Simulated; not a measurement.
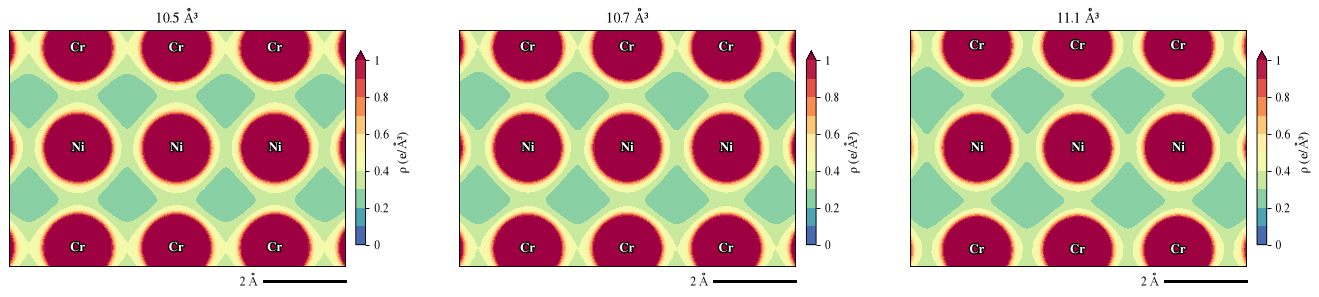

CrNi. The valence electron density of cells scaled evenly to different volumes (given per atom above each panel), on the (011) plane of each (indices in the axes of the cell below), at one length scale and on one colour scale.

A structure from a database of computed crystals, not necessarily the ambient phase; the program warned that a starting moment wasn't kept; spin-polarised, but the moments vanished.

Theory: Kohn-Sham DFT of a periodic cell, PBE, built-in PAW.

Core electrons are frozen (PAW), and the valence fields are smoothed inside the atomic spheres.

The largest cell:

```yaml
crystal:
  lattice:
    - [2.53780, 0.00000, 0.00000]
    - [-1.26890, 0.73260, 4.22915]
    - [1.26890, -2.19780, 0.00000]
  atoms:
    - { symbol: Ni, position: [0.50000, 0.50000, 0.50000] }
    - { symbol: Cr, position: [0.00000, 0.00000, 0.00000] }
```

| volume (Å³/atom) | Cr–Cr contact in the plane (Å) | ρ at its midpoint (e/Å³) | pressure (GPa) | 
| --- | --- | --- | --- |
| 10.46 | 2.438 | 0.411 | 18.7 | 
| 10.68 | 2.455 | 0.400 | 12.4 | 
| 11.13 | 2.489 | 0.378 | 1.9 | 
| 11.35 | 2.505 | ? | ? | 
| 11.79 | 2.538 | 0.350 | −10.2 | 

What values belong in the row with question marks?

Over the known rows ln ρ falls by 1.61 per Å of Cr–Cr distance (a least-squares line), which gives 0.369 e/Å³ at 2.505 Å; the calculation gives 0.369 e/Å³. For the pressure, a straight line in volume between the neighbouring rows gives −2.1 GPa; the calculation gives −2.6, lower because pressure rises ever faster on compression.

Timing: 5 timed runs behind this (PBE single point; inputs of 2 atoms) needed 14 to 17 s of wall time each (median 16 s), on 2 threads of Arm Neoverse V1. Launch command: `dft run input.yaml --threads 2 --pin off --max-ram 5120MiB --backend cpu --events-out ev --progress --plain --runs-dir out`. The hosts were shared with other jobs. The program was a development build.
